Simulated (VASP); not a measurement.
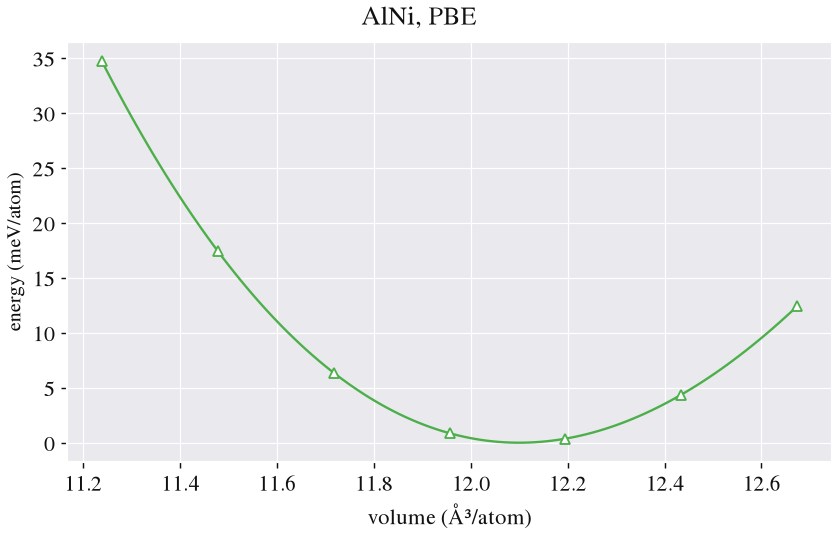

The plot gives the computed energy against volume for AlNi, space group Pm-3m (No. 221).

Starting cell:
```cif
data_structure
_symmetry_space_group_name_H-M 'P 1'
_symmetry_Int_Tables_number 1
_cell_length_a 2.8810
_cell_length_b 2.8810
_cell_length_c 2.8810
_cell_angle_alpha 90.000
_cell_angle_beta 90.000
_cell_angle_gamma 90.000
_cell_volume 23.91
loop_
_atom_site_label
_atom_site_type_symbol
_atom_site_fract_x
_atom_site_fract_y
_atom_site_fract_z
_atom_site_occupancy
Ni1 Ni 0.50000 0.50000 0.50000 1
Al1 Al 0.00000 0.00000 0.00000 1
```

How it was computed, with VASP 6.6.1: plane-wave DFT, collinear spins; energies at scaled volumes of the given cell, shape and fractions fixed, counted from the fit's minimum, third-order Birch-Murnaghan fit. Level: PBE, collinear spin.

k mesh 9×9×9; occupations Fermi–Dirac; smearing width 0.05 eV; potentials VASP PAW PBE potentials, recommended; wave cutoff 520 eV.

This calculation gives: equilibrium volume 12.10 Å³/atom and bulk modulus 159 GPa.

Now Al is replaced by Be on all its sites, which gives BeNi in the same structure. The second calculation uses k mesh 10×10×10. Predict the effect.

The equilibrium volume falls from 12.10 to 8.91 Å³/atom (−26 %) and the bulk modulus rises from 159 to 181 GPa (+14 %).

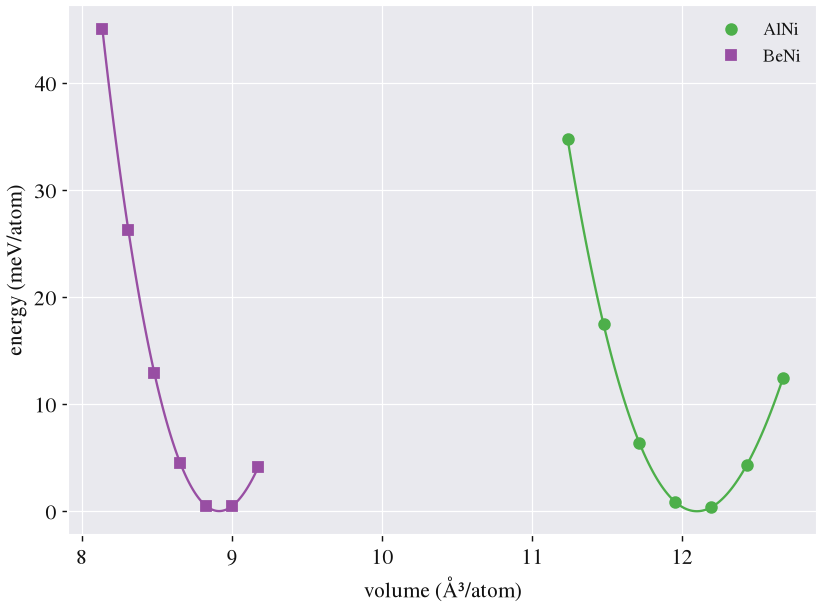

The two results together.

V0 and the bulk modulus come from third-order Birch–Murnaghan fits.

Wall-clock times with 2 atoms in the input: PBE single point (2 runs), 18 to 22 s each; PBE equation of state (14 runs), 18 s to 2.7 min each. They ran on one MPI rank of Intel Xeon Platinum 8488C (Sapphire Rapids). Launch command: `mpirun -np 1 vasp_std > vasp.out`. The times give a sense of scale, and aren't a controlled comparison. The hosts were shared with other jobs.
